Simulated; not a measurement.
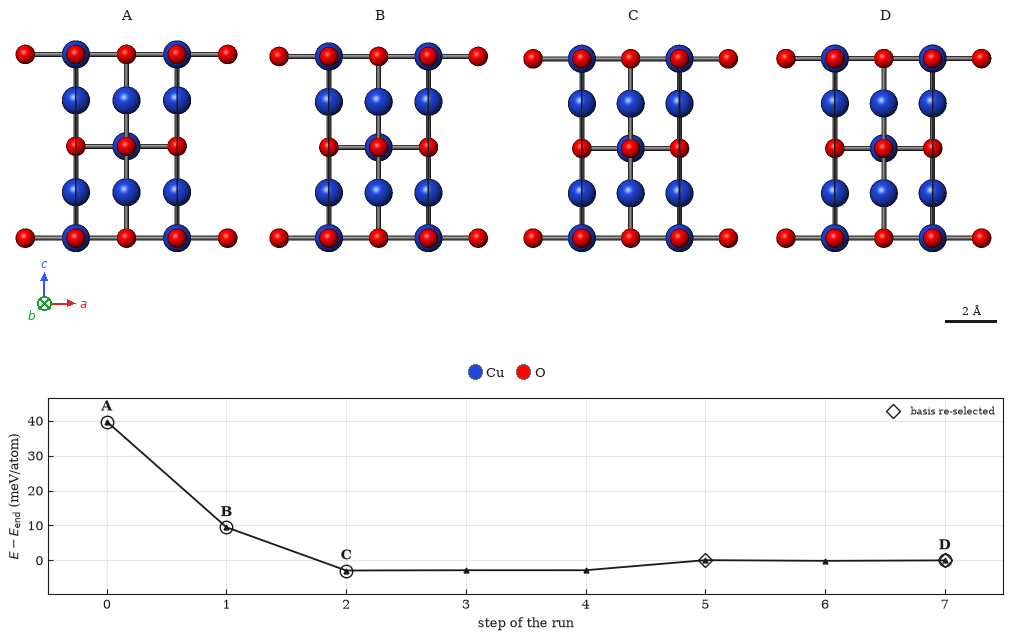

Frames of a relaxation of solid Cu3O2 (set up in I4/mmm), marked on the history of the run. A ball-and-stick model of the conventional cell (2 times the calculation's cell), seen along the b axis. Lengths and directions refer to the drawn axes.

The run lets cell and atoms move.

The calculation used an electronic-structure code, Kohn-Sham DFT of a periodic cell, LDA, built-in PAW.

The input:
```yaml
crystal:
  lattice:
    - [-2.022982, 2.022982, 3.673617]
    - [2.022982, -2.022982, 3.673617]
    - [2.022982, 2.022982, -3.673617]
  atoms:
    - { symbol: Cu, position: [0.0, 0.0, 0.0] }
    - { symbol: Cu, position: [0.75, 0.25, 0.5] }
    - { symbol: Cu, position: [0.25, 0.75, 0.5] }
    - { symbol: O, position: [0.5, 0.0, 0.5] }
    - { symbol: O, position: [0.0, 0.5, 0.5] }
hamiltonian:
  xc: lda
  pseudopotentials: { kind: paw }
kpoints:
  mp_grid: { grid: [9, 9, 9] }
scf:
  occupations: { method: fermi_dirac, width: 0.05 }
output:
  forces: true
  stress: true
  eigenvalues: true
  write_density: true
  write_potential: true
  elf: true
  volumetric_format: npy
relax:
  f_tol: 0.01
  max_steps: 40
  cell: { stress_tol: 0.05 }
```

Launched with:
```bash
dft run input.yaml --threads 2 --pin off --max-ram 5632MiB --backend cpu --events-out ev --progress --plain --runs-dir out
```

**Describe the path.**

Over 5 accepted moves (7 points after the start) the energy falls by 39.8 meV per atom. All forces vanish by symmetry, so only the cell relaxes. Pressure: −11.82 GPa at the start and −0.02 GPa at the end. The SCF was repeated twice at an unchanged geometry on a basis and grid sized afresh for the cell, which shifted the energy by 2.9 meV per atom at most. The atoms keep their places relative to the cell (all moves are under 0.005 Å). Cell: a = b 4.046 → 3.910 Å (−3.4 %), c 7.347 → 7.182 Å (−2.3 %). Volume −8.7 %. Near-neighbour distances that change, for instance: Cu–O 2.023 → 1.955 Å, Cu–O 1.837 → 1.795 Å. The space group stays I4/mmm (No. 139). Cost: 60 s on 2 threads of Arm Neoverse V1, on a shared host, peak memory 0.44 GiB. Energy changes below include the shifts from bases selected anew. From step 0 to 1: volume −4.3 %, energy −30.3 meV per atom. From step 1 to 2: volume −5.1 %, energy −12.4 meV per atom. From step 2 to 7: volume +0.5 %, energy +2.9 meV per atom.

```
step  E − E(0), meV/atom  pressure, GPa  volume, Å³/atom                      note
   0                0.00         -11.82           12.027                          
   1              -30.30          -6.58           11.514                          
   2              -42.69           1.24           10.923                          
   3              -42.61           0.01           11.014                          
   4              -42.62           0.00           11.013                          
   5              -39.73          -0.39           11.013  same geometry, new basis
   6              -39.92           0.00           10.980                          
   7              -39.79          -0.02           10.980  same geometry, new basis
```
